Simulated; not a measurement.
Take the following structure.

```
CELL_PARAMETERS angstrom
3.27901 0.00000 0.00000
-1.63951 2.83971 0.00000
0.00000 0.00000 7.00561
ATOMIC_POSITIONS crystal
W 0.00000 0.00000 0.00000
Se 0.33333 0.66667 0.24056
Se 0.33333 0.66667 0.75944
```

**What does this file describe?**

Formula: WSe₂. It takes space group P-6m2 (No. 187) on a primitive hexagonal lattice. One cell contains 1 W, 2 Se, 3 atoms in all. Each W has six Se in a trigonal prismatic arrangement at 2.53 Å. The coordination shell of Se holds three W in a trigonal pyramidal arrangement at 2.53 Å. Not all metal-metal contacts are counted. The bonds build WSe2 layers parallel to (001).

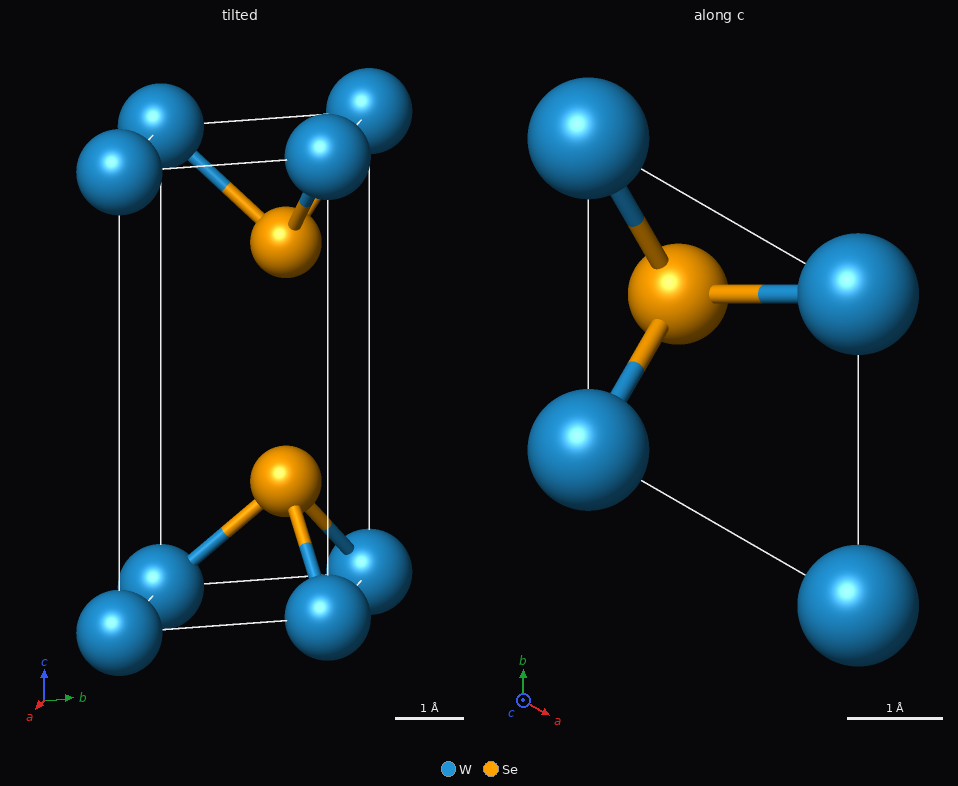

Ball-and-stick representation of a periodic structure, projected slightly off an axis and along the c axis. The wireframe shows the conventional unit cell. Colours: tungsten blue, selenium orange.

The structure comes from a structure listed in the Materials Project. Earlier steps of the study may have refined or changed the cell and positions. A calculation with the program used it as input.

Cost: a run of the PBE+D3(BJ) phonon calculation behind this took 82 s of wall time on 4 threads of Arm Neoverse V2, with a peak memory of 1.5 GiB. Command: `dft run input.yaml --threads 4 --pin off --max-ram 10240MiB --backend cpu --events-out ev --progress --plain --runs-dir out`. The host was shared, so the time is rough. The program was a development build.
